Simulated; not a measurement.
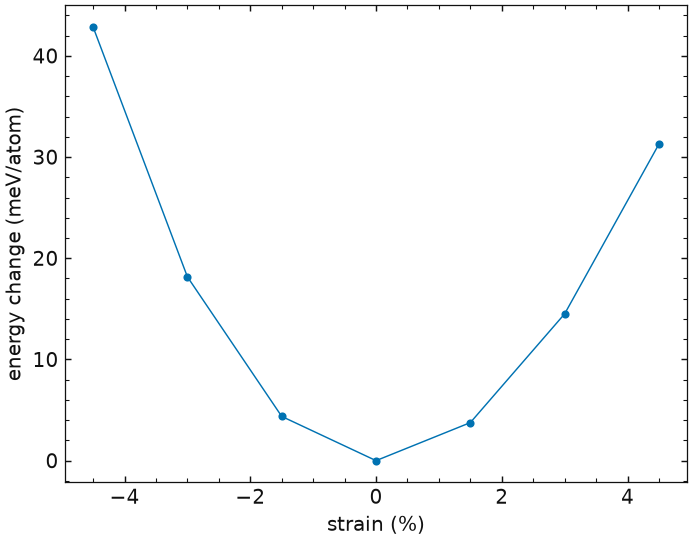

The figure shows the energy change against strain for Na₂Te, space group Fm-3m (No. 225).

Structure:
```xyz
6
Lattice="3.6228 3.6228 0.0000 -3.6228 3.6228 0.0000 0.0000 0.0000 7.2455" Properties=species:S:1:pos:R:3 pbc="T T T"
Na   -1.8114    1.8114    5.4341
Na    1.8114    1.8114    5.4341
Na    1.8114    1.8114    1.8114
Na   -1.8114    1.8114    1.8114
Te    0.0000    0.0000    0.0000
Te    0.0000    3.6228    3.6228
```

How it was computed, with an electronic-structure code: energy, stress and cell of a relaxed crystal along a series of strains, atoms and what the cell freedom names relaxed within the symmetry; plane waves with PAW datasets, Γ-centred k mesh; energies extrapolated to zero smearing. Level: PBEsol, no spin polarisation.

- wave cutoff: 420 eV
- k mesh: 6×6×4
- occupations: Gaussian
- smearing width: 0.02 eV
- strain kind: isotropic
- cell freedom: cell held, all vectors scaled

> Is the starting structure at a minimum along this coordinate?

Yes: the energy rises on both sides of the starting structure, which is therefore a minimum along this path.

Run times: 7 timed runs behind this (PBEsol single point; inputs of 6 atoms) needed 10 to 18 s of wall time each (median 12 s), on one thread of Arm Neoverse V1 or Intel Xeon Platinum 8175M (Skylake/Cascade Lake). The hosts were shared, so the times are rough. The program was a development build.
